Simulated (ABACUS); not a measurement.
Geometry relaxation of Ta (part 2 of 2)

Continued. System: Ta (Fm-3m, 1 atom in the cell). Method: Kohn-Sham DFT of a periodic cell, PBE, PseudoDojo NC SR 0.4.1 PBE standard, no spin polarisation (ABACUS 3.10.1); cutoff 1360.57 eV, 8×8×8 k-mesh, fermi-dirac of 0.05 eV. The structure derives from an entry of the Crystallography Open Database. It belongs to a series of runs on one base structure; here: pressure_kbar = 0.

Geometry of the input (Å; fractional positions):
```
0.0000  2.1100  2.1100
2.1100  0.0000  2.1100
2.1100  2.1100  0.0000
Ta 0.0000  0.0000  0.0000
```

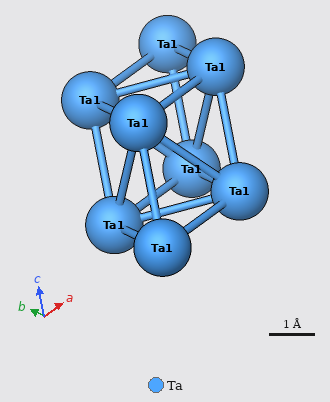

*The geometry at step 1 of the log (ball-and-stick view of the cell of the calculation, seen slightly off an axis; atoms are numbered from 1 in the order of the input).*

What the program printed, continued:
```
----------------------------------------------------------
     Energy           Rydberg                 eV
----------------------------------------------------------
 E_KohnSham     -130.1858988856      -1771.2700240965
 E_Harris       -130.1859082026      -1771.2701508607
 E_Fermi        1.3186767585         17.9415177363
----------------------------------------------------------

 LCAO ALGORITHM --------------- ION=   1  ELEC=   7--------------------------------

 Density error is 2.49312366945e-08
----------------------------------------------------------
     Energy           Rydberg                 eV
----------------------------------------------------------
 E_KohnSham     -130.1858988856      -1771.2700240961
 E_KS(sigma->0) -130.1853497363      -1771.2625525365
 E_Harris       -130.1858984250      -1771.2700178291
 E_band         -8.6730288209        -118.0026108820
 E_one_elec     -18.5795325062       -252.7875082599
 E_Hartree      15.1159192020        205.6626316550
 E_xc           -29.5580202974       -402.1574976441
 E_Ewald        -97.1631669855       -1321.9727067279
 E_entropy(-TS) -0.0010982986        -0.0149431193
 E_descf        0.0000000000         0.0000000000
 E_exx          0.0000000000         0.0000000000
 E_Fermi        1.3186764964         17.9415141692
----------------------------------------------------------

 charge density convergence is achieved
 final etot is -1771.2700241 eV
 EFERMI = 17.941514169 eV

 STATE ENERGY(eV) AND OCCUPATIONS    NSPIN == 1
[... levels at 29 further k points ...]

 correction force for each atom along direction 1 is -4.54668e-15
 correction force for each atom along direction 2 is 1.26333e-15
 correction force for each atom along direction 3 is -1.77208e-14
------------------------------------------------------------------------------------------
 TOTAL-FORCE (eV/Angstrom)
------------------------------------------------------------------------------------------
                       Ta1         0.0000000000         0.0000000000         0.0000000000
------------------------------------------------------------------------------------------

----------------------------------------------------------------
 TOTAL-STRESS (KBAR)
----------------------------------------------------------------
        19.4083165721        -0.0000000000         0.0000000000
        -0.0000000000        19.4083165721        -0.0000000000
         0.0000000000         0.0000000000        19.4083165721
----------------------------------------------------------------
 TOTAL-PRESSURE: 19.408317 KBAR

 Largest gradient in force is 0.000000 eV/A.
 Threshold is 0.020000 eV/A.

 Largest gradient in stress is 19.408317 kbar.
 Threshold is 0.500000 kbar.

 Relaxation is not converged yet!
CARTESIAN COORDINATES ( UNIT =       5.638925023800 Bohr ).
    atom                   x                   y                   z     mag                  vx                  vy                  vz
tauc_Ta1            0.0000000000        0.0000000000        0.0000000000  0.0000        0.0000000000        0.0000000000        0.0000000000

                          Volume (Bohr^3) = 131.164542
                             Volume (A^3) = 19.436557

 Lattice vectors: (Cartesian coordinate: in unit of a_0)
            +0.000000           +0.715153           +0.715153
            +0.715153           -0.000000           +0.715153
            +0.715153           +0.715153           +0.000000
 Reciprocal vectors: (Cartesian coordinate: in unit of 2 pi/a_0)
            -0.699151           +0.699151           +0.699151
            +0.699151           -0.699151           +0.699151
            +0.699151           +0.699151           -0.699151

 -------------------------------------------
 STEP OF RELAXATION : 2
 -------------------------------------------

[... set-up of the moved cell ...]

 LCAO ALGORITHM --------------- ION=   2  ELEC=   1--------------------------------

 Density error is 0.002220087192
----------------------------------------------------------
     Energy           Rydberg                 eV
----------------------------------------------------------
 E_KohnSham     -130.1854961773      -1771.2645449679
 E_Harris       -130.2289323712      -1771.8555247050
 E_Fermi        1.2699999099         17.2792352342
----------------------------------------------------------

[... 3 further cycles ...]
 LCAO ALGORITHM --------------- ION=   2  ELEC=   5--------------------------------

 Density error is 0.000000037573
----------------------------------------------------------
     Energy           Rydberg                 eV
----------------------------------------------------------
 E_KohnSham     -130.1855051305      -1771.2646667836
 E_KS(sigma->0) -130.1849841863      -1771.2575789737
 E_Harris       -130.1855050119      -1771.2646651701
 E_band         -9.3565967875        -127.3030301982
 E_one_elec     -20.1102594657       -273.6141169913
 E_Hartree      15.5119777645        211.0512848462
 E_xc           -29.5162458468       -401.5891270853
 E_Ewald        -96.0699356941       -1307.0985319335
 E_entropy(-TS) -0.0010418885        -0.0141756197
 E_descf        0.0000000000         0.0000000000
 E_exx          0.0000000000         0.0000000000
 E_Fermi        1.2688361286         17.2634011774
----------------------------------------------------------

 charge density convergence is achieved
 final etot is -1771.26466678356 eV
 EFERMI = 17.26340117743 eV

 STATE ENERGY(eV) AND OCCUPATIONS    NSPIN == 1
[... levels at 29 further k points ...]

 correction force for each atom along direction 1 is 0.000000
 correction force for each atom along direction 2 is -0.000000
 correction force for each atom along direction 3 is 0.000000
------------------------------------------------------------------------------------------
 TOTAL-FORCE (eV/Angstrom)
------------------------------------------------------------------------------------------
                       Ta1         0.0000000000         0.0000000000         0.0000000000
------------------------------------------------------------------------------------------

----------------------------------------------------------------
 TOTAL-STRESS (KBAR)
----------------------------------------------------------------
       -44.1505051156         0.0000000000        -0.0000000000
         0.0000000000       -44.1505051156        -0.0000000000
         0.0000000000         0.0000000000       -44.1505051156
----------------------------------------------------------------
 TOTAL-PRESSURE: -44.150505 KBAR

 Largest gradient in force is 0.000000 eV/A.
 Threshold is 0.020000 eV/A.

 Largest gradient in stress is 44.150505 kbar.
 Threshold is 0.500000 kbar.

 Relaxation is not converged yet!
CARTESIAN COORDINATES ( UNIT =       5.638925023800 Bohr ).
    atom                   x                   y                   z     mag                  vx                  vy                  vz
tauc_Ta1            0.0000000000        0.0000000000        0.0000000000  0.0000        0.0000000000        0.0000000000        0.0000000000

                          Volume (Bohr^3) = 128.061154
                             Volume (A^3) = 18.976682

 Lattice vectors: (Cartesian coordinate: in unit of a_0)
            +0.000000           +0.709468           +0.709468
            +0.709468           -0.000000           +0.709468
            +0.709468           +0.709468           -0.000000
 Reciprocal vectors: (Cartesian coordinate: in unit of 2 pi/a_0)
            -0.704753           +0.704753           +0.704753
            +0.704753           -0.704753           +0.704753
            +0.704753           +0.704753           -0.704753

 -------------------------------------------
 STEP OF RELAXATION : 3
 -------------------------------------------

[... set-up of the moved cell ...]

 LCAO ALGORITHM --------------- ION=   3  ELEC=   1--------------------------------

 Density error is 0.003763444728
----------------------------------------------------------
     Energy           Rydberg                 eV
----------------------------------------------------------
 E_KohnSham     -130.1859541206      -1771.2707756068
 E_Harris       -130.1130575512      -1770.2789668986
 E_Fermi        1.3018814593         17.7130059666
----------------------------------------------------------

[... 3 further cycles ...]
 LCAO ALGORITHM --------------- ION=   3  ELEC=   5--------------------------------

 Density error is 0.000000073084
----------------------------------------------------------
     Energy           Rydberg                 eV
----------------------------------------------------------
 E_KohnSham     -130.1859800265      -1771.2711280749
 E_KS(sigma->0) -130.1854389498      -1771.2637663485
 E_Harris       -130.1859795583      -1771.2711217043
 E_band         -8.8764445438        -120.7702237764
 E_one_elec     -19.0315833838       -258.9379759816
 E_Hartree      15.2320068372        207.2420849611
 E_xc           -29.5455296838       -401.9875541284
 E_Ewald        -96.8397916427       -1317.5729594731
 E_entropy(-TS) -0.0010821534        -0.0147234529
 E_descf        0.0000000000         0.0000000000
 E_exx          0.0000000000         0.0000000000
 E_Fermi        1.3038232165         17.7394249289
----------------------------------------------------------

 charge density convergence is achieved
 final etot is -1771.27112807491 eV
 EFERMI = 17.73942492887 eV

 STATE ENERGY(eV) AND OCCUPATIONS    NSPIN == 1
 1/29 kpoint (Cartesian) = 0.00000 0.00000 0.00000 (530 pws)
       1     -49.965432       0.003906
       2     -15.936664       0.003906
       3     -15.936664       0.003906
       4     -15.936664       0.003906
       5       9.679397       0.003906
       6      18.209146       0.000000
       7      18.209146       0.000000
       8      18.209146       0.000000
       9      21.170974       0.000000
      10      21.170974       0.000000
      11      29.866023       0.000000

 2/29 kpoint (Cartesian) = 0.08809 0.08809 0.08809 (531 pws)
       1     -49.953292       0.031250
       2     -16.088201       0.031250
       3     -15.956070       0.031250
       4     -15.956070       0.031250
       5      10.277733       0.031250
       6      17.732003       0.016782
       7      18.464416       0.000000
       8      18.464416       0.000000
       9      20.939723       0.000000
      10      20.939723       0.000000
      11      31.056968       0.000000

 3/29 kpoint (Cartesian) = 0.17619 0.17619 0.17619 (535 pws)
       1     -49.923858       0.031250
       2     -16.441434       0.031250
       3     -16.002537       0.031250
       4     -16.002537       0.031250
       5      11.737882       0.031250
       6      17.068210       0.031250
       7      18.611708       0.000000
       8      18.611708       0.000000
       9      21.196227       0.000000
      10      21.196227       0.000000
      11      30.224470       0.000000

 4/29 kpoint (Cartesian) = 0.26428 0.26428 0.26428 (533 pws)
       1     -49.894242       0.031250
       2     -16.778566       0.031250
       3     -16.048491       0.031250
       4     -16.048491       0.031250
       5      12.922238       0.031250
       6      17.531764       0.030767
       7      18.202941       0.000003
       8      18.202941       0.000003
       9      22.571903       0.000000
      10      22.571903       0.000000
      11      28.541910       0.000000

 5/29 kpoint (Cartesian) = 0.35238 0.35238 0.35238 (529 pws)
       1     -49.881928       0.015625
       2     -16.913910       0.015625
       3     -16.067372       0.015625
       4     -16.067372       0.015625
       5      13.175275       0.015625
       6      17.988283       0.000107
       7      17.988283       0.000107
       8      18.422816       0.000000
       9      23.452268       0.000000
      10      23.452268       0.000000
      11      27.681684       0.000000

 6/29 kpoint (Cartesian) = 0.00000 0.00000 0.17619 (534 pws)
       1     -49.949243       0.023438
       2     -16.084245       0.023438
       3     -15.989400       0.023438
       4     -15.989400       0.023438
       5      10.478721       0.023438
       6      17.418892       0.023399
       7      18.693865       0.000000
       8      18.693865       0.000000
       9      20.162200       0.000000
      10      21.444129       0.000000
      11      31.561368       0.000000

[... levels at 23 further k points ...]

 correction force for each atom along direction 1 is 0.000000
 correction force for each atom along direction 2 is -0.000000
 correction force for each atom along direction 3 is 0.000000
------------------------------------------------------------------------------------------
 TOTAL-FORCE (eV/Angstrom)
------------------------------------------------------------------------------------------
                       Ta1         0.0000000000         0.0000000000         0.0000000000
------------------------------------------------------------------------------------------

----------------------------------------------------------------
 TOTAL-STRESS (KBAR)
----------------------------------------------------------------
        -0.0835481074         0.0000000000        -0.0000000000
         0.0000000000        -0.0835481074        -0.0000000000
         0.0000000000         0.0000000000        -0.0835481074
----------------------------------------------------------------
 TOTAL-PRESSURE: -0.083548 KBAR

 Largest gradient in force is 0.000000 eV/A.
 Threshold is 0.020000 eV/A.

 Largest gradient in stress is 0.083548 kbar.
 Threshold is 0.500000 kbar.

 Relaxation is converged!

 --------------------------------------------
 !FINAL_ETOT_IS -1771.2711280749140315 eV
 --------------------------------------------
```

File mulliken.txt:
```
 2
CALCULATE THE MULLIkEN ANALYSIS FOR EACH ATOM
 Total charge:	13
Decomposed Mulliken populations
0                             Zeta of Ta              Spin 1
s                                      0              1.9950
s                                      1              1.0112
s                                      2             -0.0176
SUM OVER M+Zeta                                       2.9886

pz                                     0              2.0015
px                                     0              2.0005
py                                     0              1.9994
SUM OVER M                                            6.0014
pz                                     1              0.2561
px                                     1              0.1248
py                                     1              0.1360
SUM OVER M                                            0.5169
SUM OVER M+Zeta                                       6.5184

dz^2                                   0              0.8846
dxz                                    0              0.4653
dyz                                    0              0.5353
dx^2-y^2                               0              0.2640
dxy                                    0              1.2868
SUM OVER M                                            3.4360
dz^2                                   1              0.0022
dxz                                    1             -0.0143
dyz                                    1             -0.0305
dx^2-y^2                               1              0.0003
dxy                                    1             -0.0059
SUM OVER M                                           -0.0482
SUM OVER M+Zeta                                       3.3878

fz^3                                   0              0.0326
fxz^2                                  0              0.0078
fyz^2                                  0              0.0099
fzx^2-zy^2                             0              0.0020
fxyz                                   0              0.0299
fx^3-3*xy^2                            0              0.0078
f3yx^2-y^3                             0              0.0153
SUM OVER M                                            0.1053
SUM OVER M+Zeta                                       0.1053

SUM OVER M+Zeta+L                                    13.0000

Total Charge on atom:                 Ta             13.0000
```

Trajectory as extended XYZ (Å, eV, eV/Å), 3 frames, from step=0 to step=2:
```
1
Lattice="0.0000 2.1100 2.1100 2.1100 0.0000 2.1100 2.1100 2.1100 0.0000" Properties=species:S:1:pos:R:3:forces:R:3 step=0 energy=-1771.27002 pressure_GPa=1.94
Ta    0.0000    0.0000    0.0000    0.0000   0.0000   0.0000
1
Lattice="0.0000 2.1340 2.1340 2.1340 -0.0000 2.1340 2.1340 2.1340 0.0000" Properties=species:S:1:pos:R:3:forces:R:3 step=1 energy=-1771.26467 pressure_GPa=-4.42
Ta    0.0000    0.0000    0.0000    0.0000   0.0000   0.0000
1
Lattice="0.0000 2.1170 2.1170 2.1170 -0.0000 2.1170 2.1170 2.1170 -0.0000" Properties=species:S:1:pos:R:3:forces:R:3 step=2 energy=-1771.27113 pressure_GPa=-0.01
Ta    0.0000    0.0000    0.0000    0.0000   0.0000   0.0000
```

Results in brief:

```json
{"quantity": "outcome", "value": "converged"}
{"quantity": "space group (tolerance 0.01 Å)", "value": "Fm-3m (225)"}
{"quantity": "electrons treated", "value": "13"}
{"quantity": "free energy", "value": "−1771.2711 eV"}
{"quantity": "Fermi energy", "value": "17.739 eV"}
{"quantity": "pressure", "value": "−0.01 GPa"}
{"quantity": "final volume", "value": "18.98 Å³"}
{"quantity": "largest force (length of the vector) at the end", "value": "under 0.001 eV/Å"}
{"quantity": "final cell", "value": "a = 2.994 Å, b = 2.994 Å, c = 2.994 Å, α = 60.00°, β = 60.00°, γ = 60.00°"}
{"quantity": "hardware", "value": "4 threads of Intel Xeon (Granite Rapids), 32 GiB of memory available, shared host"}
```

Points of doubt noted for this run: home made orbitals. Spin–orbit coupling is left out, which matters for Ta.
